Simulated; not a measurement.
The coordinates of a crystal:

```xyz
6
Lattice="3.2712 0.0000 0.0000 1.6356 2.8329 0.0000 0.6542 0.0000 13.2207" Properties=species:S:1:pos:R:3 pbc="T T T"
W     1.9627    0.9443    3.3052
W     3.5983    1.8886    9.9155
Se    1.9627    0.9443   11.5894
Se    3.5983    1.8886    4.9791
Se    1.9627    0.9443    8.2416
Se    3.5983    1.8886    1.6312
```

Q: Say what kind of structure these coordinates give.

A: The solid is WSe$_{2}$. The symmetry is that of P-1 (No. 2), on a primitive triclinic lattice. The cell has 6 atoms, namely 2 W, 4 Se. The polyhedra are WSe6 trigonal prisms; they share edges. The coordination shell of W holds six Se in a trigonal prismatic arrangement at 2.52 Å. Around each Se lie three W in a trigonal pyramidal arrangement at 2.52 Å. Some metal-metal contacts may not be counted. The contacts within bonding distance build WSe2 layers parallel to (001).

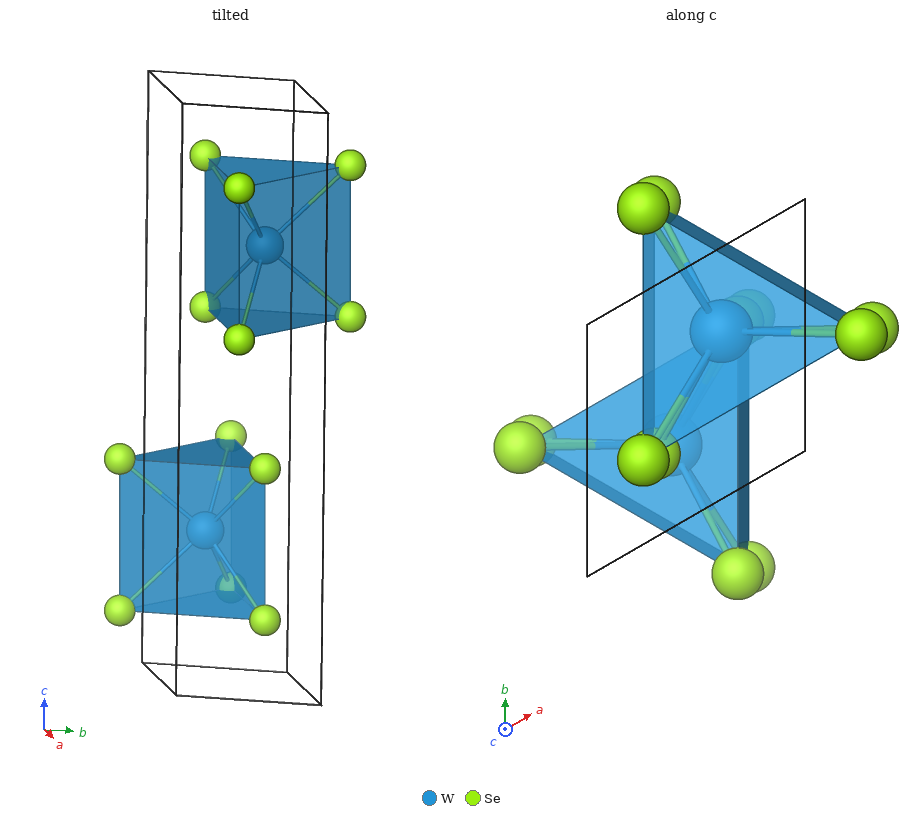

This polyhedral model is shown slightly off an axis and along the c axis. The wireframe shows the conventional unit cell. Some neighbours outside the box are added.

Origin of the cell: a structure as deposited in the Crystallography Open Database. The cell was then strained or its atoms displaced on purpose. It was the input of a calculation with the program.

Run time: the PBEsol single point behind this (6 atoms in its input) took 18 s on 2 threads of AMD EPYC 7R43 (Zen 3), with a peak memory of 0.73 GiB. The command was `dft run input.yaml --threads 2 --pin off --max-ram 5120MiB --backend cpu --events-out ev --progress --plain --runs-dir out`. The host was shared, so the time is rough. The program was a development build.
